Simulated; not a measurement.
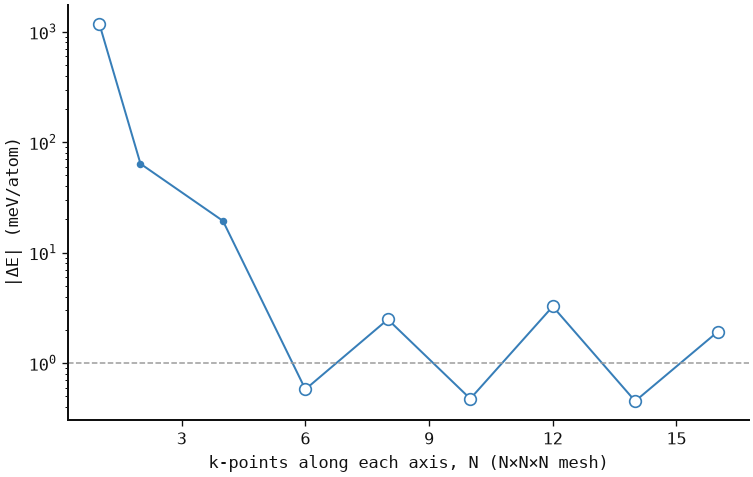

Scan of the k-point mesh.
System: YAu (Pm-3m, 2 atoms in the cell).
Method: DFT PBE, scalar-relativistic, plane waves, PAW; cutoff 420 eV, Gaussian smearing of 0.1 eV.
ΔE is the free energy less its value at the densest setting, 18×18×18.
Dashed lines or grey bands mark the tolerance: 1 meV/atom.
On logarithmic panels, open markers lie below the reference value and filled ones above.

What is enough for the free energy to 1 meV/atom?

The free energy at the last setting but one, 16×16×16, is still more than 1 meV/atom from the densest setting's value, so the scan doesn't show it converged. The closer agreement at 6×6×6, 10×10×10 and 14×14×14 is by chance. It is off by 1200 meV/atom at 1×1×1, 2.5 meV/atom at 8×8×8 and 1.9 meV/atom at 16×16×16. The system is metallic at this level, and the Fermi surface makes the k-point sum converge slowly and unevenly.

Timing: 10 timed runs behind this (PBE single point; inputs of 2 atoms) took 0.35 to 5.8 s of wall time each (median 1.7 s), on 1 to 2 threads of Intel Xeon at 2.5 GHz (Skylake/Cascade Lake), where recorded. Some hosts were shared, so the times are rough. The program was a development build.
